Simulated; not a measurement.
**Nudged elastic band of MgSi$_{32}$ (charge +2) (part 3 of 3)**

The same run, continued: MgSi$_{32}$ (defect cell, 33 atoms in the cell, total charge +2); DFT PBE, scalar-relativistic, plane waves, PAW, no spin polarisation; cutoff 420 eV, 2×2×2 k-mesh, Gaussian smearing of 0.02 eV. The structure derives from a Materials Project entry. It belongs to a series of runs on one base structure; here: climbing-image band for the jump of Mg by 3.18 A.

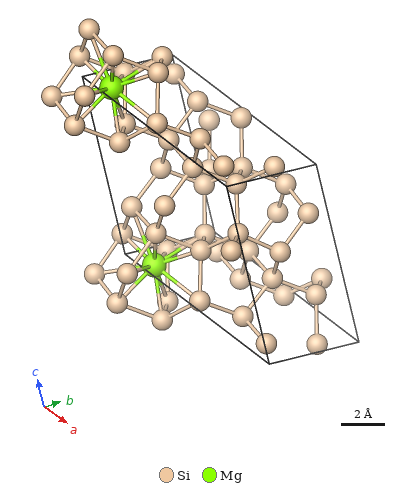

The input geometry (ball-and-stick view of the cell of the calculation, seen at an oblique angle; bonded neighbours outside the cell are drawn too). An atom can appear more than once, as a periodic image.

The last band as extended XYZ, continued
```
33
Lattice="-5.7769 3.3353 6.3650 5.7769 -3.3353 6.3650 3.8513 6.6706 -6.3650" Properties=species:S:1:pos:R:3:forces:R:3 image=3 energy=-22280.03343
Si    0.0063    2.2345    0.4046   -0.0009   0.0023  -0.0061
Si   -0.0037    2.2213    6.7358   -0.0009   0.0017   0.0005
Si    3.8533    2.2239    0.3779    0.0011  -0.0039   0.0013
Si    3.8519    2.2216    6.7429    0.0038   0.0011   0.0012
Si    1.9258    5.5632    0.3708   -0.0019   0.0000   0.0005
Si    1.9193    5.5479    6.7696   -0.0025  -0.0003  -0.0062
Si   -3.8430    2.2187    6.7718   -0.0020   0.0012  -0.0030
Si    5.7666    5.5648    0.3491    0.0010  -0.0006  -0.0041
Si    2.0900    1.2065    3.5942    0.0034   0.0047   0.0066
Si    1.9051    1.1175    9.9803   -0.0012  -0.0019   0.0005
Si    5.6919    1.0397    3.6355    0.0020   0.0004   0.0035
Si    0.0200    4.5568    3.6355    0.0006  -0.0021   0.0035
Si    3.8360    4.4618    3.6152    0.0011   0.0022   0.0005
Si    3.8513    4.2573   -2.7708   -0.0023  -0.0052   0.0065
Si    2.0425    7.7150    3.6483    0.0027  -0.0017  -0.0001
Si   -2.1018    1.2136    3.5857   -0.0099   0.0054   0.0015
Si    0.0000    2.4133    2.7708    0.0023   0.0052  -0.0065
Si    0.0153    2.2088    9.1148   -0.0011  -0.0022  -0.0005
Si    3.9363    2.2956    2.7295   -0.0020  -0.0004  -0.0035
Si   -1.9456    5.4491    2.7295   -0.0006   0.0021  -0.0035
Si    1.9461    5.5531    2.7498    0.0012   0.0019  -0.0005
Si    1.7613    5.4641   -3.5942   -0.0034  -0.0047  -0.0066
Si    2.1018   -1.2136    2.7793    0.0099  -0.0054  -0.0015
Si    5.6600    5.6263    2.7167   -0.0027   0.0017   0.0001
Si    1.9320    1.1227    5.9604    0.0025   0.0003   0.0062
Si    1.9255    1.1074   -0.3708    0.0019   0.0000  -0.0005
Si   -0.0020    4.4467   -0.3779   -0.0011   0.0039  -0.0013
Si   -0.0007    4.4491    5.9871   -0.0038  -0.0011  -0.0012
Si    3.8549    4.4493    5.9942    0.0009  -0.0017  -0.0005
Si    3.8450    4.4361   -0.4046    0.0009  -0.0023   0.0061
Si    7.7129    4.4411   -0.3491   -0.0010   0.0006   0.0041
Si   -1.9339    1.1166    5.9583    0.0020  -0.0012   0.0030
Mg    0.0000    0.0000    3.1825    0.0000   0.0000   0.0000
33
Lattice="-5.7769 3.3353 6.3650 5.7769 -3.3353 6.3650 3.8513 6.6706 -6.3650" Properties=species:S:1:pos:R:3:forces:R:3 image=4 energy=-22280.44778
Si    0.0044    2.2317    0.4080   -0.0065  -0.0040  -0.0366
Si   -0.0034    2.2224    6.7470   -0.0026   0.0052  -0.0115
Si    3.8565    2.2190    0.3817    0.0064  -0.0155  -0.0253
Si    3.8577    2.2210    6.7468    0.0165   0.0023  -0.0254
Si    1.9249    5.5622    0.3819   -0.0058  -0.0003  -0.0114
Si    1.9207    5.5508    6.7730    0.0002   0.0076  -0.0367
Si   -3.8468    2.2208    6.7742   -0.0128   0.0074  -0.0342
Si    5.7678    5.5639    0.3548    0.0038  -0.0022  -0.0261
Si    2.0965    1.2075    3.5592    0.0167   0.0069  -0.1108
Si    1.9011    1.1217    9.9899   -0.0135   0.0073  -0.0158
Si    5.7254    1.0547    3.6324    0.0788   0.0363  -0.0452
Si    0.0236    4.5201    3.6324    0.0079  -0.0865  -0.0452
Si    3.8303    4.4630    3.6248   -0.0130   0.0082  -0.0157
Si    3.8536    4.2510   -2.8059    0.0024  -0.0179  -0.1107
Si    2.0136    7.7315    3.6459   -0.0647   0.0373  -0.0466
Si   -2.1041    1.2148    3.5548   -0.0128   0.0070  -0.1046
Si    0.0009    2.3592    2.7620    0.0031  -0.1258  -0.0598
Si    0.0077    2.2111    9.1286   -0.0189   0.0048  -0.0076
Si    3.9561    2.3013    2.7349    0.0424   0.0146  -0.0317
Si   -1.9408    5.4289    2.7349    0.0087  -0.0439  -0.0317
Si    1.9402    5.5583    2.7636   -0.0137   0.0137  -0.0076
Si    1.8085    5.4902   -3.6030    0.1104   0.0601  -0.0599
Si    2.0597   -1.1895    2.7712   -0.0962   0.0559  -0.0546
Si    5.6472    5.6335    2.7235   -0.0331   0.0192  -0.0267
Si    1.9346    1.1249    5.9580    0.0085   0.0071  -0.0415
Si    1.9238    1.1079   -0.3640   -0.0039   0.0021  -0.0234
Si    0.0015    4.4427   -0.3767    0.0047  -0.0067  -0.0345
Si    0.0044    4.4478    5.9883    0.0081  -0.0008  -0.0344
Si    3.8536    4.4503    6.0010   -0.0037   0.0023  -0.0233
Si    3.8442    4.4325   -0.4070   -0.0019  -0.0108  -0.0415
Si    7.7134    4.4407   -0.3499    0.0000   0.0000  -0.0360
Si   -1.9365    1.1179    5.9589   -0.0085   0.0048  -0.0375
Mg   -0.0006    0.0002    3.7377   -0.0071   0.0042   1.2534
33
Lattice="-5.7769 3.3353 6.3650 5.7769 -3.3353 6.3650 3.8513 6.6706 -6.3650" Properties=species:S:1:pos:R:3:forces:R:3 image=5 energy=-22281.20649
Si    0.0006    2.2254    0.4123   -0.0089  -0.0107  -0.0266
Si   -0.0021    2.2237    6.7575    0.0003   0.0040  -0.0117
Si    3.8602    2.2007    0.3911    0.0057  -0.0379  -0.0114
Si    3.8753    2.2268    6.7561    0.0356   0.0141  -0.0114
Si    1.9243    5.5602    0.3924   -0.0034  -0.0022  -0.0117
Si    1.9241    5.5571    6.7774    0.0049   0.0131  -0.0266
Si   -3.8659    2.2316    6.7818   -0.0407   0.0235  -0.0171
Si    5.7707    5.5621    0.3638    0.0061  -0.0035  -0.0149
Si    2.0646    1.1855    3.5271   -0.0651  -0.0435  -0.0910
Si    1.8993    1.1242    9.9876   -0.0057   0.0034  -0.0370
Si    5.7647    1.0747    3.6186    0.0767   0.0396  -0.0599
Si    0.0258    4.4759    3.6186    0.0040  -0.0864  -0.0599
Si    3.8270    4.4631    3.6225   -0.0057   0.0034  -0.0369
Si    3.8565    4.2893   -2.8380    0.0052   0.0781  -0.0910
Si    1.9757    7.7533    3.6306   -0.0721   0.0415  -0.0625
Si   -2.0691    1.1945    3.5271    0.0688  -0.0401  -0.0835
Si    0.0017    2.2872    2.7715    0.0011  -0.1451  -0.0131
Si   -0.0015    2.2146    9.1404   -0.0187   0.0073  -0.0112
Si    3.9564    2.2930    2.7483   -0.0006  -0.0141  -0.0089
Si   -1.9336    5.4325    2.7484    0.0120   0.0076  -0.0090
Si    1.9325    5.5643    2.7753   -0.0157   0.0123  -0.0111
Si    1.8711    5.5254   -3.5935    0.1263   0.0716  -0.0132
Si    2.0011   -1.1558    2.7814   -0.1204   0.0697  -0.0078
Si    5.6556    5.6285    2.7364    0.0131  -0.0074  -0.0123
Si    1.9548    1.1352    5.9626    0.0424   0.0227  -0.0249
Si    1.9202    1.1111   -0.3690   -0.0090   0.0073  -0.0428
Si    0.0076    4.4366   -0.3836    0.0104  -0.0111  -0.0456
Si    0.0127    4.4454    5.9814    0.0148  -0.0035  -0.0455
Si    3.8488    4.4516    5.9960   -0.0108   0.0043  -0.0428
Si    3.8453    4.4096   -0.4025    0.0016  -0.0481  -0.0249
Si    7.7123    4.4412   -0.3636   -0.0032   0.0018  -0.0560
Si   -1.9567    1.1295    5.9686   -0.0438   0.0252  -0.0180
Mg   -0.0013    0.0004    4.2782   -0.0052   0.0031   1.0401
33
Lattice="-5.7769 3.3353 6.3650 5.7769 -3.3353 6.3650 3.8513 6.6706 -6.3650" Properties=species:S:1:pos:R:3:forces:R:3 image=6 energy=-22281.52489
Si   -0.0067    2.2207    0.4068   -0.0006   0.0002   0.0058
Si    0.0022    2.2294    6.7682   -0.0017  -0.0046   0.0026
Si    3.8588    2.1435    0.4122   -0.0003  -0.0147   0.0053
Si    3.9228    2.2565    6.7768    0.0159   0.0103   0.0052
Si    1.9211    5.5539    0.4042   -0.0068   0.0020  -0.0020
Si    1.9244    5.5678    6.7714    0.0062  -0.0075  -0.0002
Si   -3.9238    2.2660    6.7942   -0.0063  -0.0079   0.0112
Si    5.7910    5.5484    0.3836    0.0099   0.0057   0.0076
Si    2.0100    1.1547    3.5483   -0.0115  -0.0002   0.0101
Si    1.9074    1.1216    9.9532   -0.0027   0.0030   0.0103
Si    5.7960    1.0953    3.5913    0.0003  -0.0017  -0.0070
Si    0.0242    4.4379    3.5911    0.0024   0.0107   0.0003
Si    3.8332    4.4578    3.5882   -0.0046   0.0014   0.0082
Si    3.8537    4.3507   -2.8165   -0.0007   0.0026   0.0071
Si    1.9378    7.7766    3.5889   -0.0077  -0.0020   0.0095
Si   -2.0111    1.1607    3.5447    0.0100  -0.0029   0.0050
Si    0.0022    2.2292    2.7813   -0.0009  -0.0011  -0.0059
Si   -0.0069    2.2208    9.1425   -0.0003  -0.0017  -0.0042
Si    3.9229    2.2564    2.7723    0.0177   0.0112  -0.0049
Si   -1.9183    5.4785    2.7718   -0.0002  -0.0159  -0.0033
Si    1.9241    5.5676    2.7781    0.0070  -0.0063   0.0009
Si    1.9214    5.5540   -3.5845   -0.0100  -0.0002  -0.0013
Si    1.9395   -1.1224    2.8005    0.0121   0.0052  -0.0086
Si    5.7045    5.6008    2.7548   -0.0103  -0.0045  -0.0104
Si    2.0100    1.1548    6.0003   -0.0104   0.0016  -0.0069
Si    1.9077    1.1220   -0.4041   -0.0041   0.0024  -0.0110
Si    0.0189    4.4306   -0.4066    0.0010  -0.0036   0.0049
Si    0.0243    4.4380    5.9587    0.0033   0.0112  -0.0023
Si    3.8333    4.4579    5.9611   -0.0053   0.0029  -0.0088
Si    3.8537    4.3511   -0.3647   -0.0007  -0.0003  -0.0043
Si    7.7148    4.4414   -0.4044   -0.0075  -0.0026  -0.0113
Si   -2.0111    1.1606    6.0042    0.0082  -0.0007  -0.0012
Mg   -0.0038    0.0004    4.7745   -0.0013   0.0078  -0.0004
```

This output came from the following input.

The input
```yaml
crystal:
  lattice:
    - [-5.7769209609, 3.3353068718, 6.3650226989]
    - [5.7769209609, -3.3353068718, 6.3650226989]
    - [3.8512806405, 6.6706137437, -6.3650226989]
  atoms:
    - { symbol: Si, position: [0.246049872, 0.0718769175, 0.2606363809] }
    - { symbol: Si, position: [0.7384688164, 0.5749459904, 0.2499523932] }
    - { symbol: Si, position: [0.1174289994, 0.4470789717, 0.5006277277] }
    - { symbol: Si, position: [0.6168919636, 0.9463941811, 0.4994452813] }
    - { symbol: Si, position: [0.4885364162, 0.3249658973, 0.7500201944] }
    - { symbol: Si, position: [0.9856916042, 0.8113014286, 0.739692793] }
    - { symbol: Si, position: [0.8543220558, 0.2024123745, 5.15462e-05] }
    - { symbol: Si, position: [0.3660315279, 0.6973444538, 0.9998471094] }
    - { symbol: Si, position: [0.3235648021, 0.4904157226, 0.250819866] }
    - { symbol: Si, position: [0.8225580956, 0.9900795115, 0.2491085228] }
    - { symbol: Si, position: [0.1981405566, 0.8579713625, 0.4916599567] }
    - { symbol: Si, position: [0.7067000335, 0.3663950586, 0.5085619047] }
    - { symbol: Si, position: [0.5735138734, 0.7408654584, 0.7507525402] }
    - { symbol: Si, position: [0.0727230343, 0.2395302995, 0.7492206618] }
    - { symbol: Si, position: [0.9439788271, 0.6231937079, 0.9999798056] }
    - { symbol: Si, position: [0.4481237165, 0.1121933307, 0.0002931222] }
    - { symbol: Si, position: [0.4386898253, 0.2644838729, 0.2606822944] }
    - { symbol: Si, position: [0.9248695295, 0.7613577453, 0.2499644256] }
    - { symbol: Si, position: [0.3033839641, 0.6330094857, 0.500620589] }
    - { symbol: Si, position: [0.8028821705, 0.1323921511, 0.4994644462] }
    - { symbol: Si, position: [0.6749554353, 0.5113965944, 0.750082916] }
    - { symbol: Si, position: [0.1783128403, 0.0039140387, 0.7397020281] }
    - { symbol: Si, position: [0.0475224216, 0.3956127991, 4.16766e-05] }
    - { symbol: Si, position: [0.5523436674, 0.8836701402, 0.9998591577] }
    - { symbol: Si, position: [0.5088678729, 0.6763684266, 0.2490810615] }
    - { symbol: Si, position: [0.0102318827, 0.1771188613, 0.2508493409] }
    - { symbol: Si, position: [0.3920222926, 0.0517178375, 0.5085056401] }
    - { symbol: Si, position: [0.8835521802, 0.5433994237, 0.4916532177] }
    - { symbol: Si, position: [0.7595194364, 0.9263353913, 0.7491988949] }
    - { symbol: Si, position: [0.2597610849, 0.4270812302, 0.7507545295] }
    - { symbol: Si, position: [0.1379646846, 0.8020178893, 1.0002566616] }
    - { symbol: Si, position: [0.626618709, 0.3058904115, -6.53126e-05] }
    - { symbol: Mg, position: [0.1247725884, 0.1253030521, 0.0001986402] }
total_charge: 2
basis:
  ecutwfc: 420
  xc_grid: 2
kpoints:
  mp_grid: { grid: [2, 2, 2], shift: [0.5, 0.5, 0.5] }
hamiltonian:
  xc: pbe
scf:
  occupations: { method: gaussian, width: 0.02 }
output:
  forces: true
neb:
  images: 5
  f_tol: 0.05
  max_iterations: 70
  order_check: false
  final_atoms:
    - { symbol: Si, position: [0.2402389151, 0.0729187698, 0.2492454705] }
    - { symbol: Si, position: [0.7404805636, 0.5736646087, 0.2508011051] }
    - { symbol: Si, position: [0.1079777074, 0.4482821625, 0.4914943599] }
    - { symbol: Si, position: [0.6164478198, 0.9566005763, 0.5083467823] }
    - { symbol: Si, position: [0.4897681173, 0.3228811387, 0.7491506591] }
    - { symbol: Si, position: [0.9911321271, 0.8236315734, 0.7509189385] }
    - { symbol: Si, position: [0.873381291, 0.1941095885, 6.53126e-05] }
    - { symbol: Si, position: [0.3620353154, 0.6979821107, 0.9997433384] }
    - { symbol: Si, position: [0.3216871597, 0.4960859613, 0.2602979719] }
    - { symbol: Si, position: [0.8250445647, 0.9886034056, 0.249917084] }
    - { symbol: Si, position: [0.1966160359, 0.8669905143, 0.499379411] }
    - { symbol: Si, position: [0.6971178295, 0.3676078489, 0.5005355538] }
    - { symbol: Si, position: [0.5751304705, 0.7386422547, 0.7500355744] }
    - { symbol: Si, position: [0.0613101747, 0.2355161271, 0.7393177056] }
    - { symbol: Si, position: [0.9476563326, 0.6163298598, 1.0001408423] }
    - { symbol: Si, position: [0.4524775784, 0.1043872009, -4.16766e-05] }
    - { symbol: Si, position: [0.4272769657, 0.2604697005, 0.2507793382] }
    - { symbol: Si, position: [0.9264861266, 0.7591345416, 0.2492474598] }
    - { symbol: Si, position: [0.3018594434, 0.6420286375, 0.5083400433] }
    - { symbol: Si, position: [0.7932999665, 0.1336049414, 0.4914380953] }
    - { symbol: Si, position: [0.6774419044, 0.5099204885, 0.7508914772] }
    - { symbol: Si, position: [0.1764351979, 0.0095842774, 0.749180134] }
    - { symbol: Si, position: [0.0518762835, 0.3878066693, -0.0002931222] }
    - { symbol: Si, position: [0.5560211729, 0.8768062921, 1.0000201944] }
    - { symbol: Si, position: [0.5143083958, 0.6886985714, 0.260307207] }
    - { symbol: Si, position: [0.0114635838, 0.1750341027, 0.2499798056] }
    - { symbol: Si, position: [0.3825710006, 0.0529210283, 0.4993722723] }
    - { symbol: Si, position: [0.8831080364, 0.5536058189, 0.5005547187] }
    - { symbol: Si, position: [0.7615311836, 0.9250540096, 0.7500476068] }
    - { symbol: Si, position: [0.253950128, 0.4281230825, 0.7393636191] }
    - { symbol: Si, position: [0.1339684721, 0.8026555462, 1.0001528906] }
    - { symbol: Si, position: [0.6456779442, 0.2975876255, -5.15462e-05] }
    - { symbol: Mg, position: [0.3752274116, 0.3746969479, -0.0001986402] }
```

Run as:
```bash
dft run input.yaml --threads 4 --pin off --max-ram 10240MiB --backend cpu --events-out ev --progress --plain --runs-dir out
```

Key numbers

- outcome: converged
- highest image above the start: 1.492 eV
- highest image above the end: 1.492 eV
- electrons treated: 136
- hardware: 4 threads of Intel Xeon @ 2.50GHz (Skylake/Cascade Lake), 192 GiB of memory available, shared host
- wall time: 3.9 min (CPU time 13 min)
- peak memory: 2.3 GiB

Notes

The cell is charged and computed with a neutralising background, so its energy and pressure depend on the cell and aren't those of a real crystal. The order of the saddle point was not checked.
